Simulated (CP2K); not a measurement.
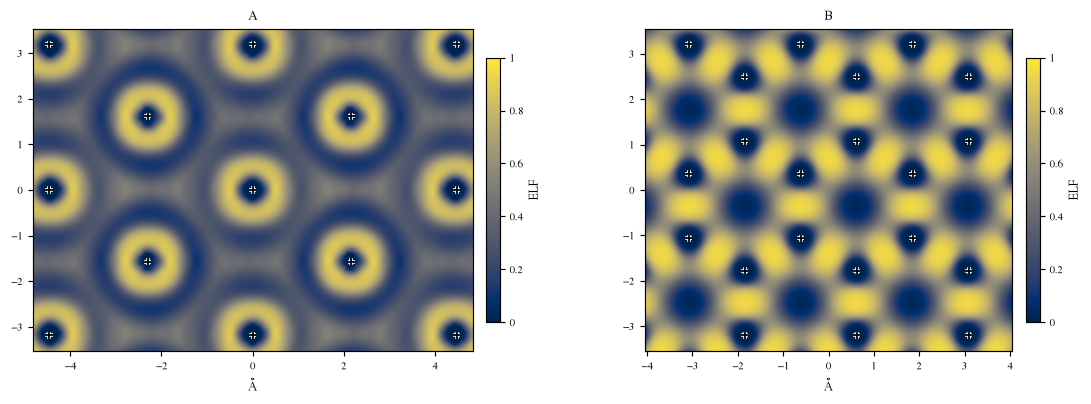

The ELF of 2 systems, each on a plane through atoms (crosses mark nuclei in the plane).

All numbers below come from Kohn-Sham DFT of a periodic cell, PBEsol, GTH-PBE with UZH-TZVP basis in CP2K.

System 1: C, the (001) plane of the conventional cell. Space group R-3m; a cell that goes back to a database of computed crystals (as listed there, or changed since), not necessarily the ambient phase.

System 2: TiW, the (11̄0) plane of the conventional cell. Space group P1; a structure from a database of computed crystals, not necessarily the ambient phase; changed on purpose from its base cell (atoms moved at random by about 0.05 A); not relaxed (largest force 0.6 eV/Å); computed pressure about −4 GPa in this cell.

Match each panel to its system.

Panel A is system 2, TiW: the plane holds W and Ti. Ti–W (2.68 Å): the ELF is about 0.30 at the midpoint (no localised pair shows between them). Panel B is system 1, C: the plane holds C. C–C (1.42 Å): the ELF peaks at about 0.95 between the atoms (localised, covalent bonding).

Timing: of two timed runs behind this (PBEsol single point; inputs of 2 to 4 atoms), the shorter took 3.3 min of wall time and the longer 6.8 min, on one thread of AMD EPYC 7R43 (Zen 3) or Intel Xeon Platinum 8488C (Sapphire Rapids). The hosts were shared with other jobs, which can slow a run.
